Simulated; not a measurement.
Scan of the k-point mesh.
System: Ti6O (P-31m, 7 atoms in the cell).
Method: DFT PBE, scalar-relativistic, plane waves, PAW; cutoff 420 eV, Gaussian smearing of 0.1 eV.
ΔE is the free energy less its value at the densest setting, 18×18×14.
Dashed lines or grey bands mark the tolerance: 1 meV/atom and 0.005 eV/Å.
On logarithmic panels, open markers lie below the reference value and filled ones above.
The atoms sit off their equilibrium sites.
Values: 1×1×1, 3×3×2, 3×3×4, 6×6×4, 6×6×6, 12×12×8, 12×12×10, 12×12×12, 12×12×14 and 18×18×14.

### How do the results converge (to 1 meV/atom and 0.005 eV/Å)?

The free energy is within 1 meV/atom of the densest setting's value from 6×6×6 on. It is off by 97 meV/atom at 1×1×1, 5.3 meV/atom at 3×3×4 and 2.2 meV/atom at 6×6×4. The largest force is within 0.005 eV/Å of the densest setting's value from 12×12×8 on. It is off by 0.4 eV/Å at 1×1×1, 0.02 eV/Å at 3×3×4 and 0.0098 eV/Å at 6×6×6. The system is metallic at this level.

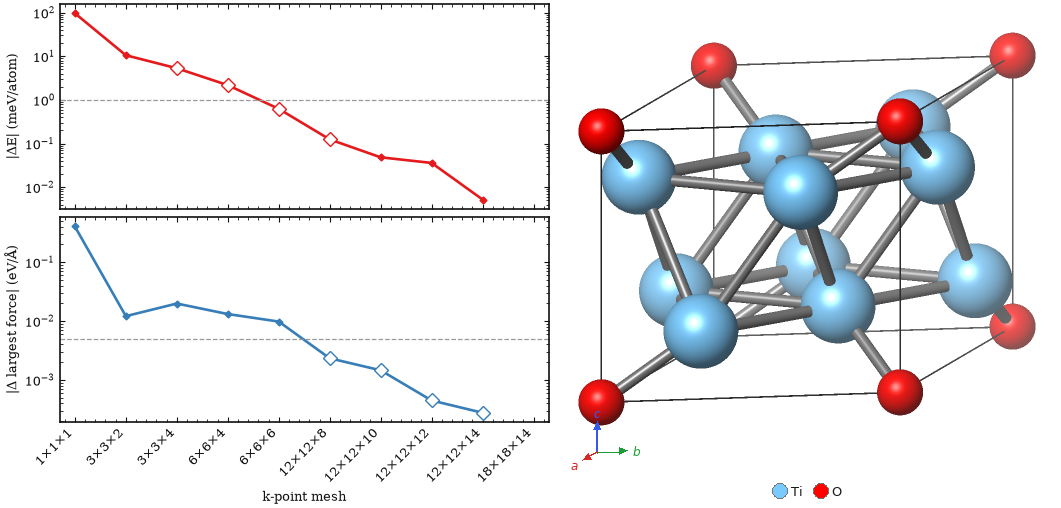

Beside the plot: the structure.

Run times: 10 timed runs behind this (PBE single point; inputs of 7 atoms) took 0.73 to 66 s of wall time each (median 14 s), on 2 threads of Intel Xeon at 2.7 GHz. The hosts were shared, so the times are rough. The program was a development build.
